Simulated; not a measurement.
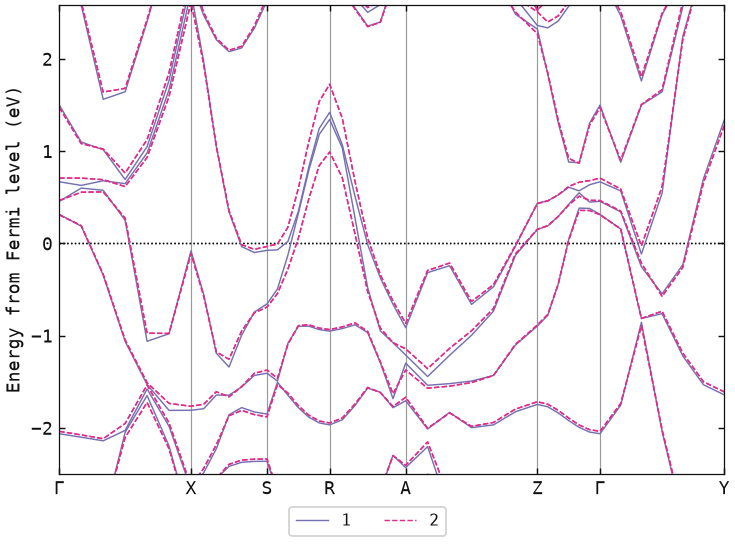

Band structures of TiW, space group Cmmm, 2 atoms in the primitive cell (a = 2.76 Å, b = 2.76 Å, c = 4.47 Å, α = 90.00°, β = 90.00°, γ = 109.49°), by two methods on the same cell. Each is counted from its own Fermi level.

Which curve is which? The methods: PBEsol, PBEsol+SOC.

1 is PBEsol; 2 is PBEsol+SOC. PBEsol gives a metal and PBEsol+SOC gives a metal. Spin-orbit coupling splits levels that are degenerate without it.

Settings. PBEsol: all-electron LAPW, no spin polarisation, no spin-orbit coupling, 8×8×4 k mesh, Fermi-Dirac smearing of 0.05 eV. PBEsol+SOC: all-electron LAPW, relativistic spinors, spin-orbit coupling, no magnetisation, 8×8×4 k mesh, Fermi-Dirac smearing of 0.05 eV.

In reduced coordinates of the cell that was run, X is (0.375, 0.375, 0), S is (0, 0.5, 0), R is (0, 0.5, 0.5), A is (0.375, 0.375, 0.5), Z is (0, 0, 0.5) and Y is (−0.5, 0.5, 0). The cell is at −5 GPa in PBEsol and −5 GPa in PBEsol+SOC. The cell comes from a database of computed structures, and whether it is the stable form of this composition wasn't checked.

Wall times with 2 atoms in the input: PBEsol band structure, 64 s; PBEsol band structure with spin-orbit coupling, 7.5 min. They ran on one thread of Intel Xeon at 2.5 GHz (Skylake/Cascade Lake). The times give a sense of scale, and aren't a controlled comparison. The hosts were shared, and the program was a development build.
